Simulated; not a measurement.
# Run report: Li3Hg, single-point calculation

The run: single-point calculation of Li3Hg (Fm-3m, 4 atoms in the cell). Method and program: DFT PBE, scalar-relativistic, plane waves, PAW, no spin polarisation.

The structure derives from an entry of the Crystallography Open Database. It belongs to a series of runs on one base structure; here: kmesh: [6, 6, 6] Gamma-centred. Figures and captions count atoms from 1; the log counts them from 0 in places.

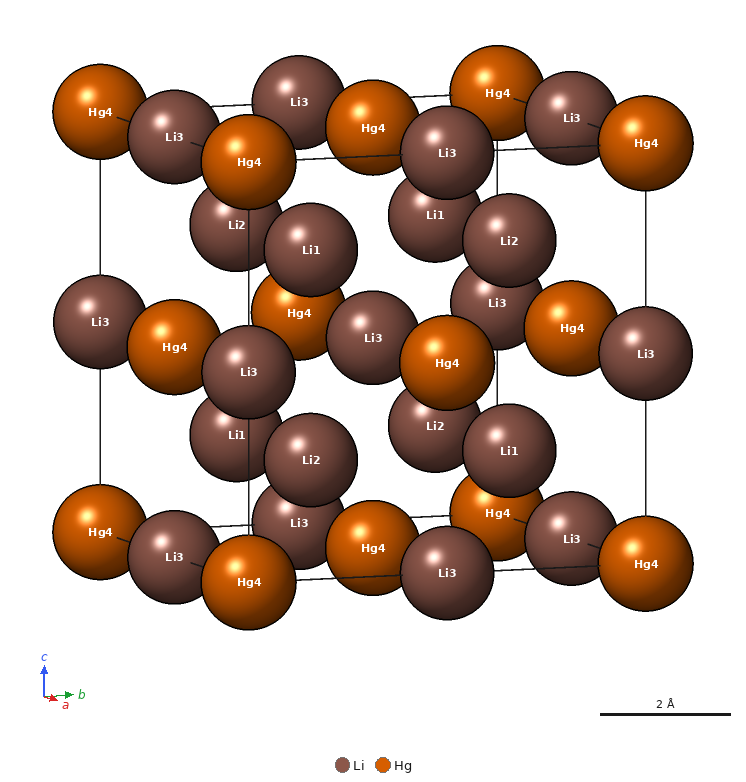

Fig. 1: The input geometry (spheres-only view of the cell 4 times as large as that of the calculation, set on its symmetry axes, seen slightly off an axis; atoms are numbered from 1 in the order of the input).

### Summary

- outcome: converged
- space group (tolerance 0.01 Å): Fm-3m (225)
- electrons treated: 29
- free energy: −14428.6836 eV
- Fermi energy: 6.340 eV
- gap on the k-point mesh: none (metallic)
- pressure: −0.15 GPa
- largest force (length of the vector): under 0.001 eV/Å
- hardware: 2 threads of an x86-64 CPU, shared host
- wall time: 0.7 s (CPU time 1.1 s)
- peak memory: 0.36 GiB

Spin–orbit coupling is left out, which matters for Hg.

### Input
```yaml
crystal:
  lattice:
    - [0.0, 3.2805, 3.2805]
    - [3.2805, 0.0, 3.2805]
    - [3.2805, 3.2805, 0.0]
  atoms:
    - { symbol: Li, position: [0.25, 0.25, 0.25] }
    - { symbol: Li, position: [0.75, 0.75, 0.75] }
    - { symbol: Li, position: [0.5, 0.5, 0.5] }
    - { symbol: Hg, position: [0.0, 0.0, 0.0] }
basis:
  ecutwfc: 420
kpoints:
  mp_grid: { grid: [6, 6, 6] }
hamiltonian:
  xc: pbe
scf:
  occupations: { method: gaussian, width: 0.1 }
output:
  forces: true
  stress: true
  eigenvalues: true
```

### Log
```
Engine: dft, x86_64-unknown-linux-gnu
Pseudopotentials: kind: paw
Pseudopotential: Li, paw, valence charge 3, recommended cutoff 420 eV (normal), Li.paw
Pseudopotential: Hg, paw, valence charge 20, recommended cutoff 420 eV (normal), Hg.paw
Functional definition: PBE
  parameter kappa = 0.804
  parameter beta = 0.06672455060314922
  exchange = pbe_x(kappa = kappa, mu = beta*pi^2/3)
  correlation = pbe_c(beta = beta)
Crystal: 4 atoms, lattice volume = 70.607 Å³
Basis set: ecut = 420 eV, 1411 PW (Γ), exchange–correlation on 64×64×64 points (8 copies of the dense FFT grid, shifted against one another)
Bands: 19, of which v1, the nominal top of the filled ones, is band 15 counted from 1 (14 counted from 0)
Symmetry: 48 space group operations
Space group: Fm-3m (ITA 225), of the structure as read, at distance tolerance 4.1e-5 Å
k-points: 16 of 216
Non-local potential: Li, projectors of the file, l = 0: 3, l = 1: 2, l = 2: 1
Non-local potential: Hg, projectors of the file, l = 0: 3, l = 1: 2, l = 2: 2, l = 3: 1
PAW form: soft (Blöchl's): semilocal exchange-correlation on the pseudo side does not see the compensation charge
PAW one-centre angular grid: Li, 110 points (default); XC on 64 Gauss nodes
PAW one-centre angular grid: Hg, 590 points (default); XC on 64 Gauss nodes
Initial density: superposition of atomic densities (neutral atoms: chi_scale 0, normalization atom), corrected by the library's trained network
Initial wavefunctions: pseudopotential atomic-orbital guess
Functional: x = pbe(κ = 0.804, μ = 0.2195149727645171), c = pbe(β = 0.06672455060314922)
SCF iter   1: F=—  HF=-14428.683518 eV  |F-HF|=—  |Δ(HF+E_count)|=         —  Δρ=9.88e-4  dr2=1.38e-3  ethr=1.77e-3  ⟨swp⟩=4.4  Hψ=1237  notcnv=0
preconditioner: auto → Kerker (q_TF=auto, 2.352 Å⁻¹)  [metal: Δε(μ)=0.069 eV  Ē_g=9.282 eV  σ=0.100 eV  W_gap=0.37  n_scr=14 (ndim 8)  ℏωp=17.1 eV  f_vac=0.000  D(μ)=2.29/eV (n_scr^D=14)]
SCF iter   2: F=—  HF=-14428.683751 eV  |F-HF|=—  |Δ(HF+E_count)|=   2.33e-4  Δρ=5.43e-4  dr2=4.56e-4  ethr=4.77e-6  ⟨swp⟩=2.6  Hψ=531  notcnv=0
SCF iter   3: F=—  HF=-14428.683634 eV  |F-HF|=—  |Δ(HF+E_count)|=   1.18e-4  Δρ=1.79e-4  dr2=6.81e-5  ethr=1.57e-6  ⟨swp⟩=1.9  Hψ=323  notcnv=0
SCF iter   4: F=—  HF=-14428.683594 eV  |F-HF|=—  |Δ(HF+E_count)|=   3.92e-5  Δρ=8.11e-5  dr2=4.96e-6  ethr=2.35e-7  ⟨swp⟩=2.0  Hψ=393  notcnv=0
SCF iter   5: F=—  HF=-14428.683594 eV  |F-HF|=—  |Δ(HF+E_count)|=   6.88e-7  Δρ=1.74e-5  dr2=3.44e-7  ethr=1.71e-8  ⟨swp⟩=2.5  Hψ=497  notcnv=0
SCF iter   6: F=-14428.683594 eV  HF=-14428.683594 eV  |F-HF|=4.85e-8  |Δ(HF+E_count)|=   7.84e-9  Δρ=7.11e-6  dr2=6.81e-8  ethr=3.45e-10  ⟨swp⟩=6.2  Hψ=1147  notcnv=0
SCF 1 converged in 6 iterations: F = -14428.683594 eV  dr2 = 6.81e-8
  greatest PAW one-centre occupation: 1.000 electrons in one spin orbital (limit 2), on the Hg atom at site 3 (counted from 0), in its partial waves of l = 0
SCF converged after 6 iterations
Free energy (F): -14428.683594 eV
Harris-Foulkes:  -14428.683594 eV  (|F-HF|=4.85e-8)
Internal energy: -14428.672227 eV  (E = F + TS)
E sigma→0 (E₀):  -14428.677910 eV
Entropy (-TS):   -0.011367 eV (-2.842 meV/atom)
Fermi energy:    6.339771 eV
--- Per-component energies (eV) ---
  E_band       = -791.281851
  E_kinetic    = 669.068410
  E_local      = -3856.653686  (includes V_loc(G=0)·N_el)
  E_nonlocal   = -29.720814
  E_hartree    = 1604.090363
  E_xc         = -252.974855
  E_vxc        = -304.288961  (∫ρ·V_xc dr)
  E_paw        = -10006.217851  (= ΣΔE_a)
  E_vpaw       = -477.882564  (= ΣTr[D̂ρ^β])
  E_aug_tail   = 0.000921  (compensation charges beyond the density's cutoff)
  E_ewald      = -2556.264715
  E_smearing   = -0.011367  (= −TS)
  E_closure    = 0.000000  (closes the sum)
  Σ components = -14428.683594   (vs F -14428.683594, Δ=0.00e0)
--- Forces (eV/Å), atoms counted from 1 ---
  atom   1  Li    -0.00000000     0.00000000    -0.00000000
  atom   2  Li    -0.00000000     0.00000000    -0.00000000
  atom   3  Li     0.00000000    -0.00000000    -0.00000000
  atom   4  Hg    -0.00000000     0.00000000    -0.00000000
  max |Σ_I F_I| component: 6.01e-17 eV/Å
--- Stress (GPa, compression-positive) ---
       -0.149245       0.000000      -0.000000
        0.000000      -0.149245      -0.000000
        0.000000       0.000000      -0.149245
  P = ⅓ Tr σ = -0.1492 GPa (-1.492 kbar)
--- Band table (eV; the first three rows and the last of 16) ---
  k-point 0: bands = ["-108.9459", "-57.3539", "-57.3539", "-57.3539", "-40.1993", "-39.8314", "-39.8238", "-0.8738", "-0.8738", "-0.8738", "-0.7113", "-0.7113", "-0.1295", "9.4662", "9.4662", "9.4662", "10.8677", "10.8677", "10.8677"]
  k-point 1: bands = ["-108.9459", "-57.3539", "-57.3539", "-57.3539", "-40.1991", "-39.8310", "-39.8243", "-0.8646", "-0.8536", "-0.8536", "-0.7157", "-0.7157", "0.0934", "7.2576", "9.0075", "9.0075", "11.1987", "11.2538", "11.2538"]
  k-point 2: bands = ["-108.9459", "-57.3540", "-57.3539", "-57.3539", "-40.1987", "-39.8298", "-39.8259", "-0.8571", "-0.8374", "-0.8374", "-0.6983", "-0.6983", "0.7211", "5.0044", "8.5943", "8.5943", "10.2030", "10.2030", "11.0618"]
  k-point 15: bands = ["-108.9459", "-57.3540", "-57.3540", "-57.3540", "-40.1982", "-39.8287", "-39.8273", "-0.8379", "-0.8322", "-0.7438", "-0.6912", "-0.6889", "1.7888", "4.8772", "5.5710", "5.6620", "9.9439", "11.8234", "13.3376"]
```

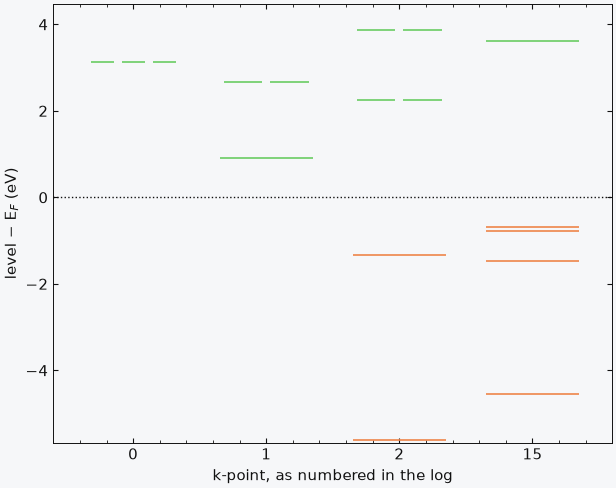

Fig. 2: Kohn–Sham levels near the Fermi level (dotted) at the few k-points that the log prints; levels within 0.02 eV of each other stand side by side. The system is metallic on the full mesh.
